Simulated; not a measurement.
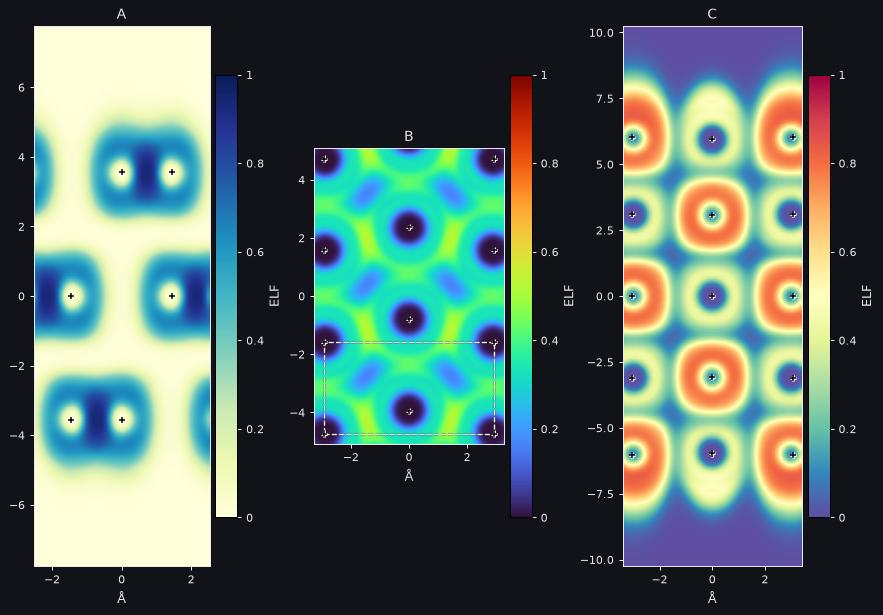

The ELF of 3 systems, each on a plane through atoms (crosses mark nuclei in the plane).

Level of theory: DFT PBEsol, scalar-relativistic, plane waves, PAW.

System 1: PbSe (slab), the (11̄0) plane of the calculation cell, a cut from vacuum to vacuum. 

```cif
data_structure
_symmetry_space_group_name_H-M 'P 1'
_symmetry_Int_Tables_number 1
_cell_length_a 4.3155
_cell_length_b 4.3155
_cell_length_c 27.2062
_cell_angle_alpha 90.000
_cell_angle_beta 90.000
_cell_angle_gamma 90.000
_cell_volume 506.69
loop_
_atom_site_label
_atom_site_type_symbol
_atom_site_fract_x
_atom_site_fract_y
_atom_site_fract_z
_atom_site_occupancy
Pb1 Pb 0.50000 0.50000 0.28056 1
Se1 Se 0.00000 0.00000 0.27794 1
Pb2 Pb 0.00000 0.00000 0.38550 1
Se2 Se 0.50000 0.50000 0.38662 1
Pb3 Pb 0.50000 0.50000 0.50000 1
Se3 Se 0.00000 0.00000 0.50000 1
Pb4 Pb 0.00000 0.00000 0.61450 1
Se4 Se 0.50000 0.50000 0.61338 1
Pb5 Pb 0.50000 0.50000 0.71944 1
Se5 Se 0.00000 0.00000 0.72206 1
```

System 2: C (slab), the (110) plane of the calculation cell, a cut from vacuum to vacuum. 

```xyz
6
Lattice="2.5129 0.0000 0.0000 -1.2565 2.1763 0.0000 0.0000 0.0000 19.6165" Properties=species:S:1:pos:R:3 pbc="T T T"
C     0.0000    0.0000    6.2487
C     1.2565    0.7254    6.2492
C     1.2565    0.7254    9.8073
C     0.0000    1.4508    9.8085
C     0.0000    1.4508   13.3677
C     0.0000    0.0000   13.3683
```

System 3: Sn, the (100) plane of the conventional cell. Space group I4₁/amd.

```xyz
4
Lattice="5.8378 0.0000 0.0000 0.0000 5.8378 0.0000 0.0000 0.0000 3.1526" Properties=species:S:1:pos:R:3 pbc="T T T"
Sn    0.0000    0.0000    0.0000
Sn    2.9189    2.9189    1.5763
Sn    0.0000    2.9189    0.7882
Sn    2.9189    0.0000    2.3645
```

Q: Which map belongs to which system?

A: Panel A is system 2, C: the plane holds C. C–C (1.45 Å): the ELF peaks at about 0.95 between the atoms: a covalent bond. Panel B is system 3, Sn: the plane holds Sn. Sn–Sn (3.02 Å): the ELF reaches about 0.55 near the midpoint. Panel C is system 1, PbSe: the plane holds Pb and Se. Pb–Se (2.89 Å): the ELF is about 0.35 at the midpoint and 0.25 at its lowest between the atoms.

Wall times: PBEsol cell relaxation (2 atoms), 86 s on one thread of Arm Neoverse V1; PBEsol relaxation (2 runs, 6 to 10 atoms), 69 s to 5.7 min each on one thread of Intel Xeon at 2.7 GHz. Launch command: `dft run input.yaml --threads 1 --pin off --max-ram 2560MiB --backend cpu --events-out ev --progress --plain --runs-dir out`. The times give a sense of scale, and aren't a controlled comparison. The hosts were shared with other jobs. The program was a development build.
